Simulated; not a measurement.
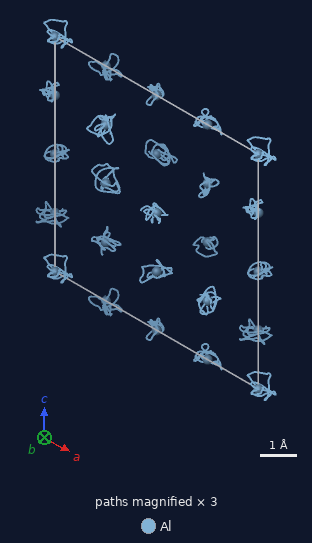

A Born-Oppenheimer molecular dynamics run of a 16-atom cell of Al (set up in Fm-3m), 714 fs long. Lines trace each atom's path, in the colour of its element; spheres stand at the starting positions. The excursions are magnified 3 times. Seen along the b axis in the simulation cell.

Level of theory: DFT PBE+D3(BJ), scalar-relativistic, plane waves, PAW. Settings: plane-wave cutoff 420 eV; k-point mesh 2 × 2 × 2; Fermi-Dirac smearing 0.05 eV; Langevin thermostat (NVT); set temperature 200 K; time step 6 fs; friction 0.02 per fs.

> Describe the motion.

Root-mean-square distances from the starting positions over the second half, with the common drift of all atoms taken out: Al 0.12 Å. That is small against the typical shortest distance between atoms in the first frame, about 2.9 Å: the atoms vibrate about their sites and the arrangement holds. Over the second half the temperature averages 174 K (spread ±28 K). The potential energy in the second half lies on average 21.5 meV per atom above the first frame. The mean pressure there is −1.3 GPa. The time step of 6 fs is long for the fastest vibrations here (lightest element aluminium).

Limits of the set-up: the k-point mesh may be coarse for a cell with partly filled bands.

The run took 2.9 min on 4 threads of Arm Neoverse N1, on a shared host, peak memory 0.59 GiB.
